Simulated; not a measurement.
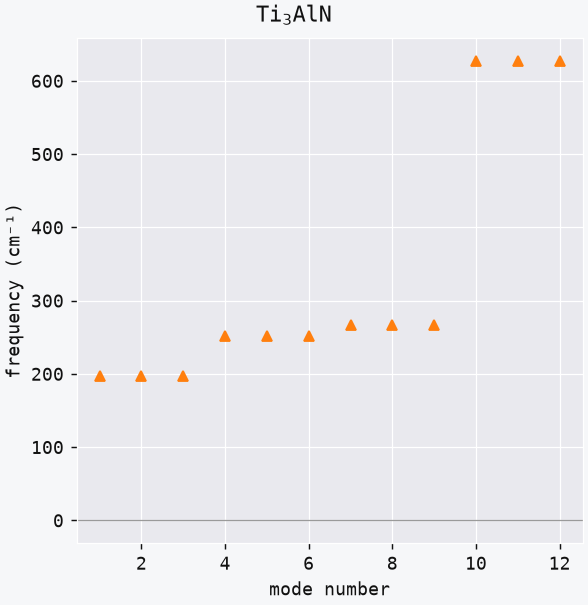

The picture above shows the zone-centre optical phonon frequencies (the three acoustic modes are left out) for Ti₃AlN, space group Pm-3m (No. 221).

Structure:
```cif
data_structure
_symmetry_space_group_name_H-M 'P 1'
_symmetry_Int_Tables_number 1
_cell_length_a 4.1309
_cell_length_b 4.1309
_cell_length_c 4.1309
_cell_angle_alpha 90.000
_cell_angle_beta 90.000
_cell_angle_gamma 90.000
_cell_volume 70.49
loop_
_atom_site_label
_atom_site_type_symbol
_atom_site_fract_x
_atom_site_fract_y
_atom_site_fract_z
_atom_site_occupancy
Ti1 Ti 0.50000 0.00000 0.50000 1
Ti2 Ti 0.50000 0.50000 0.00000 1
Ti3 Ti 0.00000 0.50000 0.50000 1
Al1 Al 0.00000 0.00000 0.00000 1
N1 N 0.50000 0.50000 0.50000 1
```

Method: harmonic phonon frequencies at the zone centre with atoms at rest in the given cell, without the long-range term of polar modes, the three translations left out, imaginary frequencies are negative; plane waves with PAW datasets, Γ-centred k mesh. Level: PBE, no spin polarisation.

```tsv
setting	value
wave cutoff	420 eV
k mesh	10×10×10
occupations	Fermi–Dirac
smearing width	0.15 eV
pressure	0 GPa
phonon method	linear response
```

### What do the frequencies say about stability?

No frequency is imaginary, so the structure is stable to these displacements (zone-boundary modes weren't tested here).

### What is the highest frequency?

The highest mode lies at 627.1 cm⁻¹.

### List the optical modes with their degeneracies.

197.1 (×3), 252.2 (×3), 267.0 (×3), 627.1 (×3) cm⁻¹.

Caveats: metal sensitive to the k mesh.

Timing: the PBE phonon run behind this took 56 s (wall time) on 2 threads of Intel Xeon 6975P-C (Granite Rapids), with a peak memory of 1.8 GiB. The command was `dft run input.yaml --threads 2 --pin off --max-ram 7168MiB --backend cpu --events-out ev --progress --plain --runs-dir out`. The host was shared with other jobs. The program was a development build.
